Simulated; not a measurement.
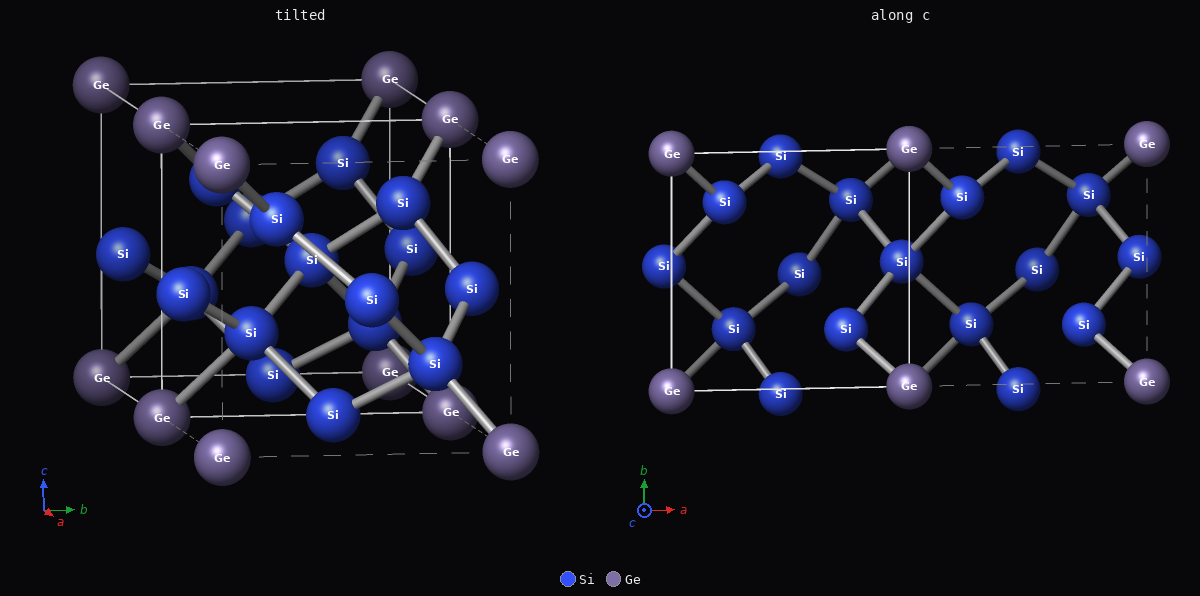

Structure drawing (ball-and-stick), viewed slightly off an axis and along the c axis. The picture spans 2×1×1 cells, one unit cell being drawn with solid lines.

Si7Ge, a = 5.50 Å, b = 5.49 Å, c = 5.52 Å, α = 90.40°, β = 90.52°, γ = 88.83°.

Calculation details: DFT PBEsol, scalar-relativistic, plane waves, PAW; wavefunction cutoff 420 eV, 6×6×6 k-points, Gaussian smearing of 0.03 eV, no spin polarisation.

How large a gap does the method give, if there is one?

No gap: in this calculation bands cross the Fermi level.

What is the pressure at this volume?

The computed pressure is 2.1 GPa (compressed: it would expand). The stress isn't hydrostatic: its largest component is 6.2 GPa in size.

The structure comes from a structure listed in the Materials Project. The cell was then strained or its atoms displaced on purpose. It went into a calculation with the program.

At this level of theory the run's own cell isn't at rest (forces up to 5.3 eV/Å), so its distances can differ from those at equilibrium, the more so the softer the solid.

The PBEsol single point behind this (8 atoms in its input) took 28 s of wall time on 2 threads of Arm Neoverse V2, with a peak memory of 0.66 GiB. Command: `dft run input.yaml --threads 2 --pin off --max-ram 5120MiB --backend cpu --events-out ev --progress --plain --runs-dir out`. The host was shared, and the program was a development build.
